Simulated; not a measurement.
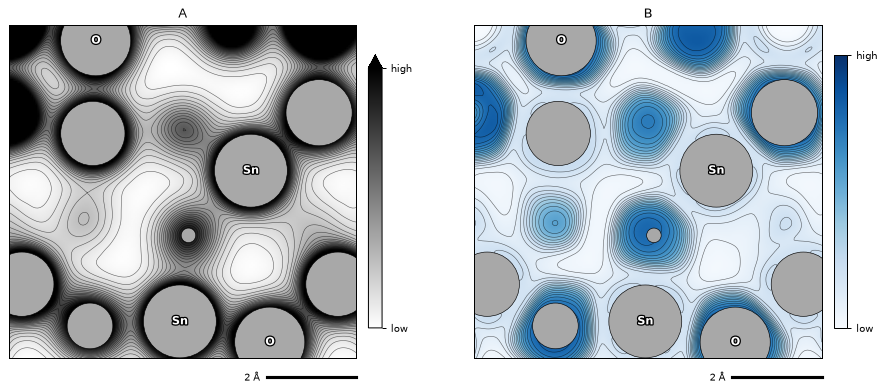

SnO2: 2 fields on the (111) plane of the conventional cell, with unlabelled colour scales. Grey discs cover the atomic cores.

Space group Pbcn; a cell that goes back to a database of computed crystals (as listed there, or changed since), not necessarily the ambient phase.

All numbers below come from DFT r2SCAN, scalar-relativistic, plane waves, PAW.

```
Sn O
1.0
     4.73226    0.00000    0.00000
     0.00000    5.74336    0.00000
     0.00000    0.00000    5.23811
Sn O
4 8
Direct
  0.50000 0.66519 0.75000
  0.00000 0.83481 0.25000
  0.50000 0.33481 0.25000
  0.00000 0.16519 0.75000
  0.72980 0.60762 0.07888
  0.22980 0.89238 0.92112
  0.77020 0.89238 0.57888
  0.27020 0.60762 0.42112
  0.72980 0.39238 0.57888
  0.22980 0.10762 0.42112
  0.77020 0.10762 0.07888
  0.27020 0.39238 0.92112
```

Q: The panels show electron localisation function and valence pseudo-density in some order. Assign them.

A: Panel A: valence pseudo-density. Panel B: electron localisation function. From the grid: Sn–O (2.06 Å): the density is about 0.65 e/Å³ at the midpoint; the ELF peaks at about 0.80 in the valence shell of O, 0.6 Å from its nucleus, and is about 0.25 at the midpoint: no localised pair shows between them.

The r2SCAN single point behind this (12 atoms in its input) took 3.8 min of wall time on 2 threads of Intel Xeon Platinum 8259CL (Skylake/Cascade Lake), with a peak memory of 1.6 GiB. The command was `dft run input.yaml --threads 2 --pin off --max-ram 5120MiB --backend cpu --events-out ev --progress --plain --runs-dir out`. The host was shared with other jobs. The program was a development build.
